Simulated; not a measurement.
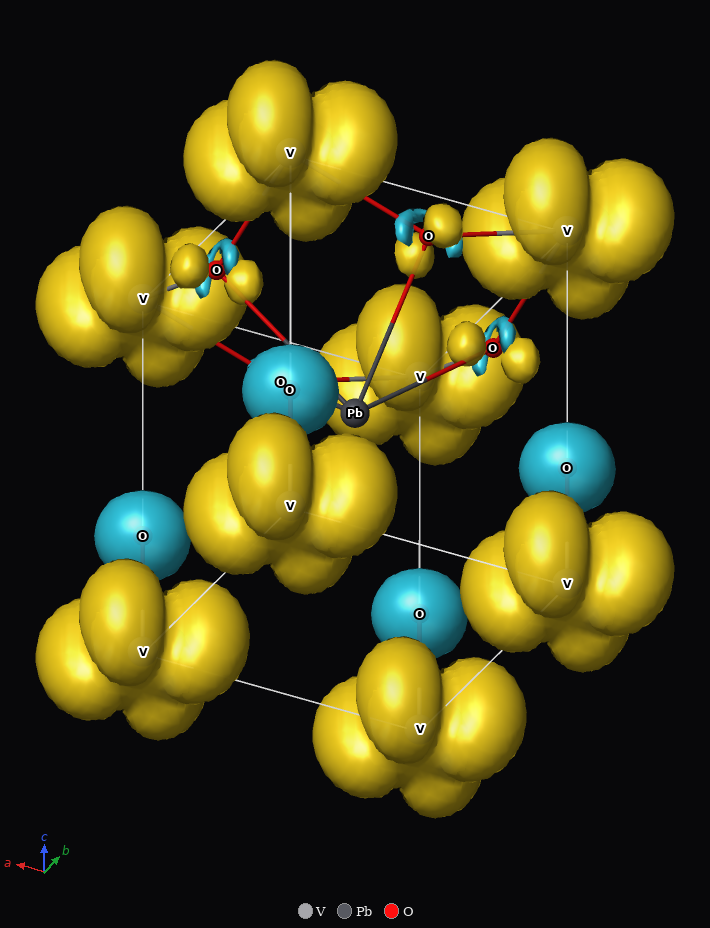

VPbO$_{3}$. Isosurfaces of the spin density (up minus down) at +0.03 (yellow) and −0.03 e/Å³ (cyan), seen at an oblique angle. Sticks mark near contacts.

Space group P4mm; spin-polarised.

Theory: DFT PBE, scalar-relativistic, plane waves, PAW.

> Which atoms carry the moments, and with what signs?

The largest spin moments sit on V: +0.7 μB in one cell of 5 atoms, with smaller moments on other sites: O (up to −0.06 μB): parallel main moments, as the calculation's own cell holds one site of this kind. The cell of the calculation (5 atoms) carries 1.0 μB of net spin moment.

The PBE cell relaxation behind this (5 atoms in its input) needed 4.7 min on one thread of Arm Neoverse V1, with a peak memory of 0.59 GiB. The host was shared, and the program was a development build.
